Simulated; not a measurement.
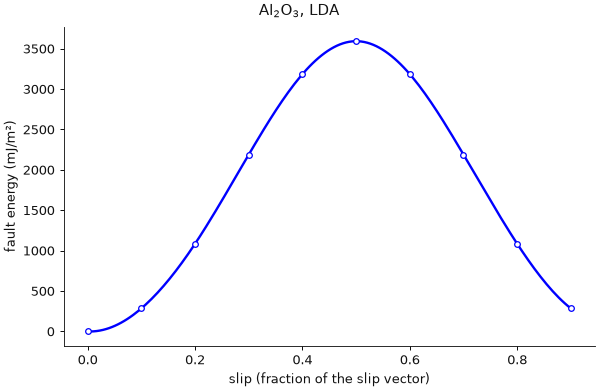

Plotted: fault energy against slip for Al₂O₃, space group R3m (No. 160).

The given structure:
```xyz
15
Lattice="-1.4941 -2.5879 0.0000 1.4941 -2.5879 0.0000 0.0000 0.0000 17.1539" Properties=species:S:1:pos:R:3 pbc="T T T"
Al    0.0000   -5.1757    9.5654
Al    0.0000   -1.7252   15.2834
Al    0.0000   -3.4505    3.8474
Al    0.0000   -5.1757    0.9822
Al    0.0000   -1.7252    6.7002
Al    0.0000   -3.4505   12.4182
O     0.0000   -5.1757   12.3931
O     0.0000   -1.7252    0.9571
O     0.0000   -3.4505    6.6751
O     0.0000   -5.1757    2.8903
O     0.0000   -1.7252    8.6083
O     0.0000   -3.4505   14.3262
O     0.0000   -5.1757   16.1962
O     0.0000   -1.7252    4.7602
O     0.0000   -3.4505   10.4782
```

Computed with an electronic-structure code: rigid slide of a crystal across a plane by tilting cell vector c, one fault a cell, unrelaxed, by plane-wave density functional theory with PAW datasets, free energies less that of the undisturbed cell; scalar-relativistic. Level: LDA, no spin polarisation.

```json
{"setting": "wave cutoff", "value": "420 eV"}
{"setting": "k mesh", "value": "9×9×2"}
{"setting": "occupations", "value": "Gaussian"}
{"setting": "smearing width", "value": "0.05 eV"}
{"setting": "k shift", "value": "(0, 0, 0) (mesh steps)"}
{"setting": "start", "value": "relaxed"}
{"setting": "height of the cut", "value": "0 (fraction of cell vector c)"}
{"setting": "slip vector", "value": "(1, 0) (multiples of cell vectors a and b)"}
```

The points at slip 0.6, 0.7, 0.8 and 0.9 follow from computed ones by symmetry.

From this curve and the settings, what does the calculation give for the shear traction and gap on the k mesh at the same points?

The shear traction goes from 0.00 GPa at slip 0.0 to −18.81 GPa at 0.9, not monotonically, with a high of 37.89 GPa at 0.3 and a low of −37.89 GPa at 0.7. The gap on the k mesh stays open and runs from 4.358 eV at slip 0.0 to 4.301 eV at 0.9, with its least value, 3.212 eV, at 0.5.

```tsv
slip (fraction of the slip vector)	shear traction (GPa)	gap on the k mesh (eV)
0.0	0.00	4.358
0.1	18.81	4.301
0.2	33.61	4.101
0.3	37.89	3.741
0.4	25.90	3.369
0.5	0.00	3.212
0.6	-25.90	3.369
0.7	-37.89	3.741
0.8	-33.61	4.101
0.9	-18.81	4.301
```

Limits of the calculation: odd k mesh can miss points on the zone edge.

Time and hardware: 6 of the runs behind this (LDA single point; inputs of 15 atoms) needed 7.9 to 31 s of wall time each (median 30 s), on 2 threads of Arm Neoverse V1. Launch command: `dft run input.yaml --threads 2 --pin off --max-ram 5120MiB --backend cpu --events-out ev --progress --plain --runs-dir out`. The hosts were shared, so the times are rough. The program was a development build.
